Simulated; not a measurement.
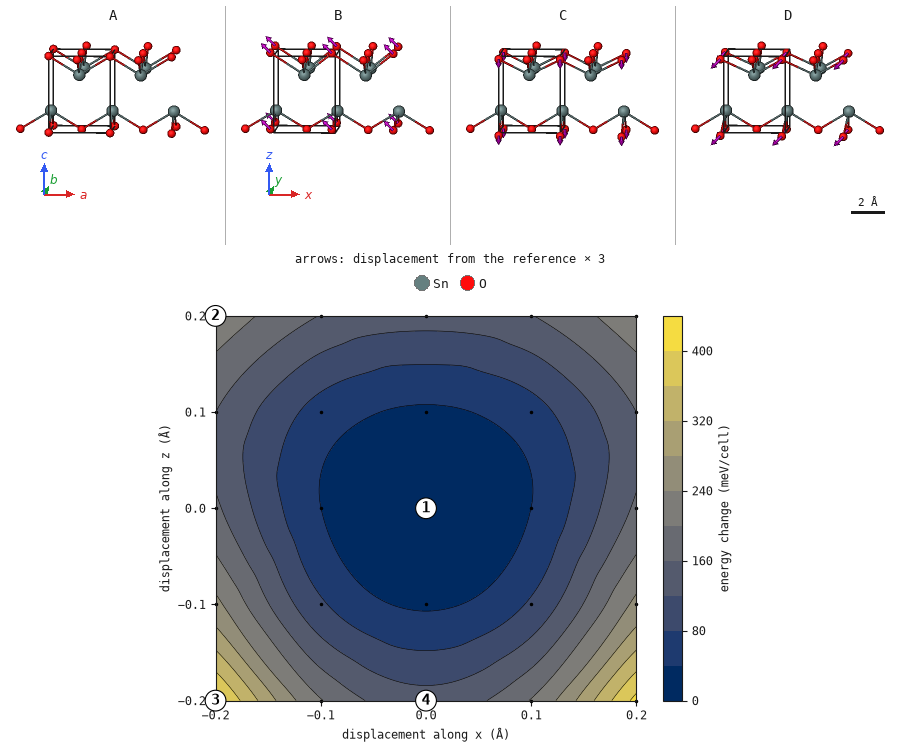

Solid SnO (P4/nmm): an O atom (one in each cell of 4 atoms) is moved over the plane of the Cartesian directions x and z, all else fixed. The map is interpolated between the computed points (dots). The frames are shuffled; each belongs to one numbered point. The picture is a ball-and-stick view of the cell of the calculation, repeated 2 × 1 × 1 with one cell outlined, seen nearly along the normal of the scanned plane. Purple arrows: displacements from the reference.

Level of theory: DFT PBEsol, scalar-relativistic, plane waves, PAW. (plane-wave cutoff 420 eV; k-point mesh 12 × 12 × 10; occupations gaussian; smearing width 0.15 eV; no spin polarisation). Energies (free energies at the smearing named) are counted from the relaxed crystal.

Which frame belongs to which numbered point?

Point 1 is frame A, at (0.00, 0.00) and 0 meV/cell; 2 is frame B, at (−0.20, 0.20) and 228 meV/cell; 3 is frame D, at (−0.20, −0.20) and 413 meV/cell; 4 is frame C, at (0.00, −0.20) and 137 meV/cell. In pairs of (displacement along x (Å); displacement along z (Å)): the lowest computed point lies at (0.00, 0.00) (0 meV/cell), the highest at (−0.20, −0.20), (0.20, −0.20) (413 meV/cell).  Over the ranges scanned the energy rises by about as much along both axes.

Limits of the set-up: without a dispersion correction the spacing of layers or molecules that only dispersion holds together is unreliable.

Cost: 13 of the runs behind this (PBEsol single point; inputs of 4 atoms) took 4.5 to 20 s of wall time each (median 16 s), on 2 threads of Intel Xeon 6975P-C (Granite Rapids). Launch command: `dft run input.yaml --threads 2 --pin off --max-ram 5120MiB --backend cpu --events-out ev --progress --plain --runs-dir out`. The hosts were shared, so the times are rough. The program was a development build.
